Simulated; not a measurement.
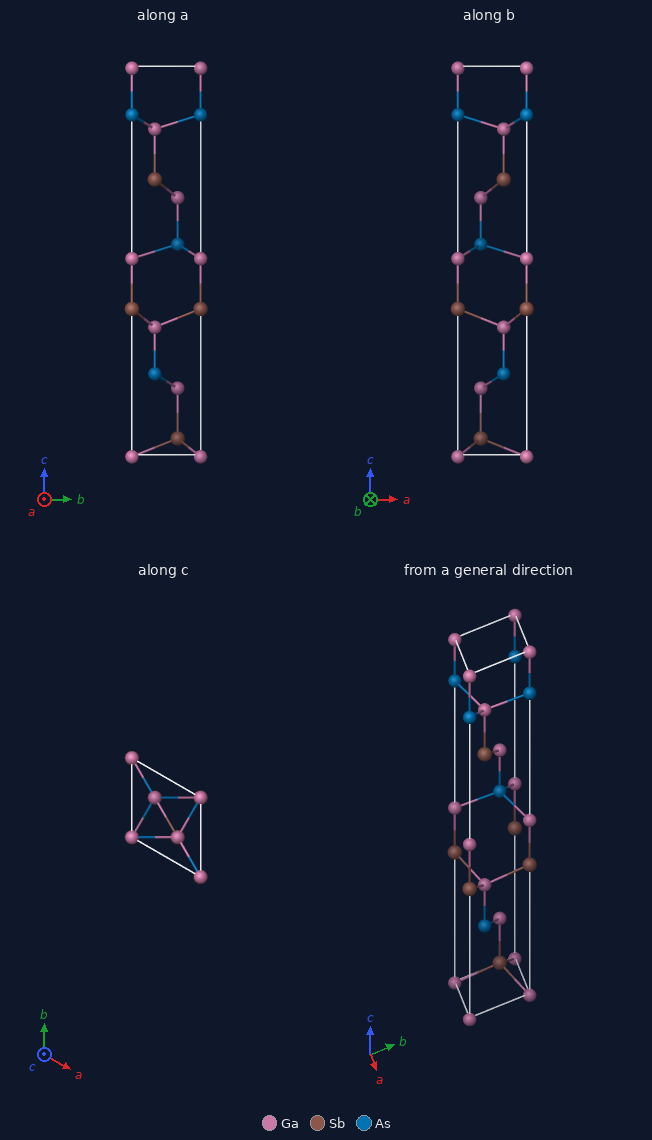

Drawn in the ball-and-stick manner and seen along the a axis, along the b axis, along the c axis and from a general direction. Atoms at the boundary of the conventional unit cell (the box) are drawn once for each face, edge or corner they touch.

Contacts drawn as bonds: As–Ga up to 3.13 Å, Ga–Sb up to 3.30 Å (cut-off distances).

The composition is Ga2SbAs.

Q: Describe the environment of the Sb atoms.

A: Four Ga in a tetrahedral arrangement.

Q: Which atoms are bonded to As?

A: Each As has four Ga in a tetrahedral arrangement.

Q: What kind of network do the bonds form?

A: The bonds build a three-dimensional framework.

Provenance: a structure listed in the Materials Project, with elements exchanged, so it need not be a known form of the compound. It is drawn as it came out of a relaxation with DFT PBEsol, scalar-relativistic, plane waves, PAW.

Timing: a run of the PBEsol cell relaxation behind this (4 atoms in its input) took 2.4 min of wall time on one thread of Intel Xeon 6975P-C (Granite Rapids), with a peak memory of 0.8 GiB. The host was shared, so the time is rough. The program was a development build.
